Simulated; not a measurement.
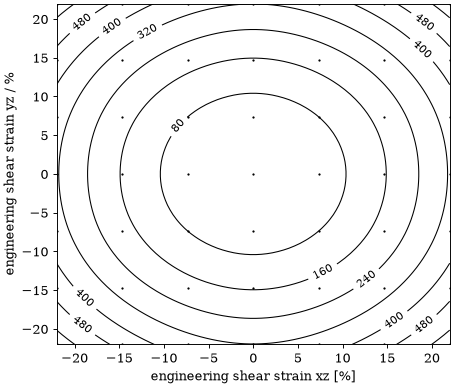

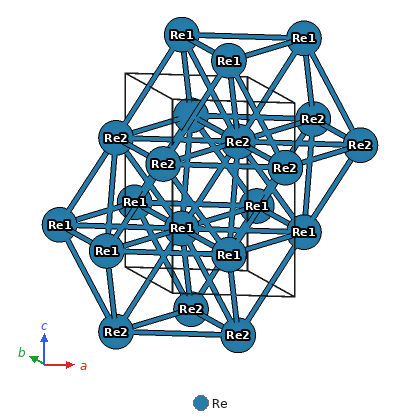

Energy landscape of Re (P6_3/mmc, No. 194; 2 atoms in the cell). 
- The energy is mapped over two homogeneous strains (x along [1 0 0], y along [1 2 0], z along [0 0 1] of the conventional cell).
- Coordinates scanned: (1) engineering shear strain xz; (2) engineering shear strain yz.
- Nothing is relaxed (fractional coordinates fixed).
- The grid has 7 × 7 points; 16 points were computed and 33 follow by symmetry.
- Points are written as (first, second).
- Energies: meV/atom, counted from the lowest grid point.
- Level of theory: DFT PBE, scalar-relativistic, plane waves, PAW. Settings: cutoff 420 eV, k-mesh 18×18×10 in the order of the run's cell vectors, gaussian smearing 0.15 eV, no spin polarisation.

Drawn: contour lines labelled in meV/atom, dots at the grid points. Between grid points the surface is interpolated. The second picture is the structure at the lowest point

**What does the map say about the system?**

The lowest grid point is at (0.0 %, 0.0 %). It is the only kind of minimum in the scanned range. The highest grid point, (−22.0 %, −22.0 %), lies 606 meV/atom above the lowest. Round the minimum the contours are nearly round: the two directions are equally stiff and uncoupled.

The values on the grid:

```
second ↓, first →  −22.0  −14.7  −7.3  0.0  7.3  14.7  22.0
             22.0    606    455   357  321  357   455   606
             14.7    448    291   191  154  191   291   448
              7.3    355    189    80   40   80   189   355
              0.0    326    155    40    0   40   155   326
             −7.3    355    189    80   40   80   189   355
            −14.7    448    291   191  154  191   291   448
            −22.0    606    455   357  321  357   455   606
```

The input of one point:

```yaml
crystal:
  lattice:
    - [2.7748241524, 0.0, 0.0]
    - [-1.3874120762, 2.403068207, 0.0]
    - [0.0, 0.0, 4.4842238099]
  atoms:
    - { symbol: Re, position: [0.3333333333, 0.6666666667, 0.25] }
    - { symbol: Re, position: [0.6666666667, 0.3333333333, 0.75] }
basis:
  ecutwfc: 420
kpoints:
  mp_grid: { grid: [18, 18, 10] }
hamiltonian:
  xc: pbe
  pseudopotentials: { kind: paw }
scf:
  occupations: { method: gaussian, width: 0.15 }
output:
  forces: true
  stress: true
  eigenvalues: true
```

Each point was launched as `dft run input.yaml --threads 1 --pin off --max-ram 2048MiB --backend cpu --events-out ev --progress --plain --runs-dir out`. Time for the 16 points that were run: 17 min on 1 thread of Arm Neoverse N1 (shared host).
